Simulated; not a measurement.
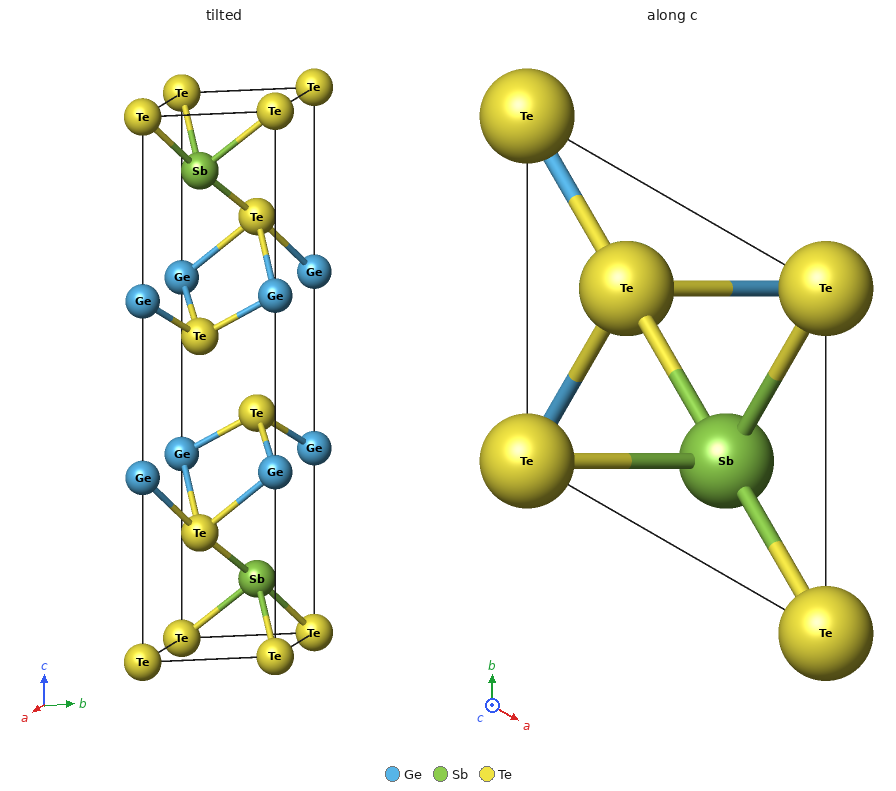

An orthographic ball-and-stick view of the structure, slightly off an axis and along the c axis. The conventional unit cell is outlined; an atom on or near a face, edge or corner is repeated at each equivalent position. Cell: a = 4.20 Å, b = 4.20 Å, c = 17.11 Å, α = 90.00°, β = 90.00°, γ = 120.00°.

The structure was taken from a structure listed in the Materials Project. Earlier steps of the study, as a rule a relaxation of our own, may have changed the cell and positions, so they can lie some per cent off the listed ones. It went into a calculation with the program.

Question: Explain the picture.

Answer: The structure is one of Ge2Sb2Te5. Its lattice is primitive hexagonal, its space group P-3m1 (No. 164). It has 9 atoms to the cell (2 Ge, 2 Sb, 5 Te). The Ge atoms are each bonded to six Te in a distorted octahedral arrangement at about 2.8 to 3.2 Å. The neighbours of Sb are six Te in an octahedral arrangement at about 3.0 to 3.1 Å. Te takes three kinds of site: 1a with six Sb in a distorted octahedral arrangement at about 3.1 Å; 2d with three Ge and three Sb in a distorted octahedral arrangement (about 3.2 Å to Ge, 3.0 Å to Sb); 2d with three Ge in a trigonal pyramidal arrangement at about 2.8 Å. The contacts within bonding distance build Ge2Sb2Te5 layers parallel to (001).

Run with an electronic-structure code, DFT PBEsol, scalar-relativistic, plane waves, PAW and these settings: a kinetic-energy cutoff of 420 eV, k-point mesh 12×12×2, Gaussian smearing of 0.1 eV, no spin polarisation.

Question: Is the electronic structure metallic or gapped?

Answer: No gap: in this calculation bands cross the Fermi level.

Question: What does a Bader analysis give?

Answer: Ge +0.30 e; Sb +0.48 e; Te -0.42 to -0.27 e.

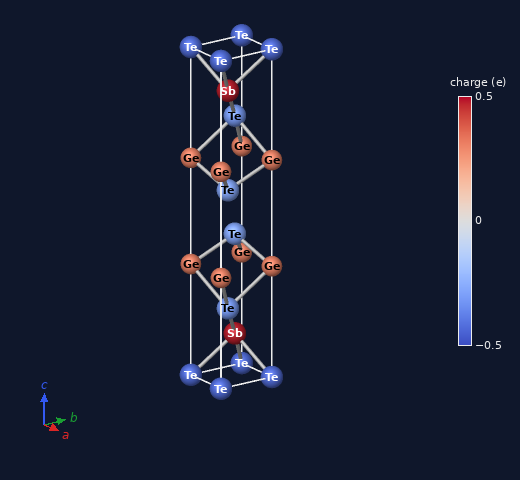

The atoms coloured by those charges. The run's cell of 9 atoms is drawn.

Question: Is this an equilibrium geometry for the method given?

Answer: Yes. All forces vanish to within 0.01 eV/Å. The pressure is 0.0 GPa, close to zero.

Run time: a run of the PBEsol single point behind this (9 atoms in its input) took 2.5 min of wall time on 2 threads of Arm Neoverse V2, with a peak memory of 1.8 GiB. Command: `dft run input.yaml --threads 2 --pin off --max-ram 5120MiB --backend cpu --events-out ev --progress --plain --runs-dir out`. The host was shared with other jobs. The program was a development build.
